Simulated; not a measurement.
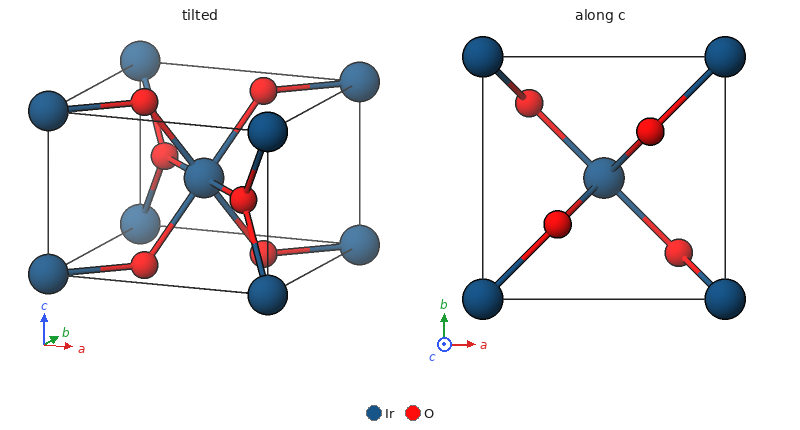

Structure drawing (ball-and-stick), viewed slightly off an axis and along the c axis. Lines trace the edges of the conventional unit cell. Cell: a = 4.49 Å, b = 4.49 Å, c = 3.16 Å, α = 90.00°, β = 90.00°, γ = 90.00°.

Provenance: an entry, possibly a prediction, of the Crystallography Open Database. Earlier steps of the study may have refined or changed the cell and positions. It went into a calculation with the program.

Question: State composition, symmetry and coordination.

Answer: Formula: IrO₂. The structure has P4_2/mnm (No. 136) symmetry and a primitive tetragonal lattice. Among the common structure types it is rutile. The cell has 6 atoms, namely 2 Ir, 4 O. The coordination shell of Ir holds six O in a distorted octahedral arrangement at about 2.0 Å. Each O atom is coordinated by three Ir at about 2.0 Å. The bonds build a three-dimensional framework.

Level of theory and settings: DFT r2SCAN, scalar-relativistic, plane waves, PAW, plane waves up to 500 eV, an 8×8×12 sampling of the Brillouin zone, Gaussian smearing of 0.1 eV, no spin polarisation.

Question: What is the electronic character?

Answer: No gap: in this calculation bands cross the Fermi level.

Question: What are the atomic charges by Bader's partition?

Answer: Ir +1.85 e; O -0.93 e.

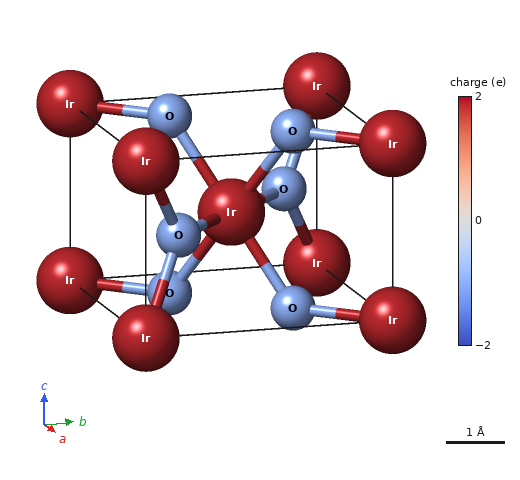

The atoms coloured by those charges. The run's cell of 6 atoms is drawn.

Question: Does this geometry sit at a stationary point of the energy?

Answer: Yes. All forces vanish to within 0.01 eV/Å. The pressure is 0.0 GPa, close to zero.

Time and hardware: the r2SCAN single point behind this (6 atoms in its input) took 92 s (wall time) on 2 threads of Arm Neoverse V1, with a peak memory of 0.86 GiB. The command was `dft run input.yaml --threads 2 --pin off --max-ram 5120MiB --backend cpu --events-out ev --progress --plain --runs-dir out`. The host was shared with other jobs. The program was a development build.
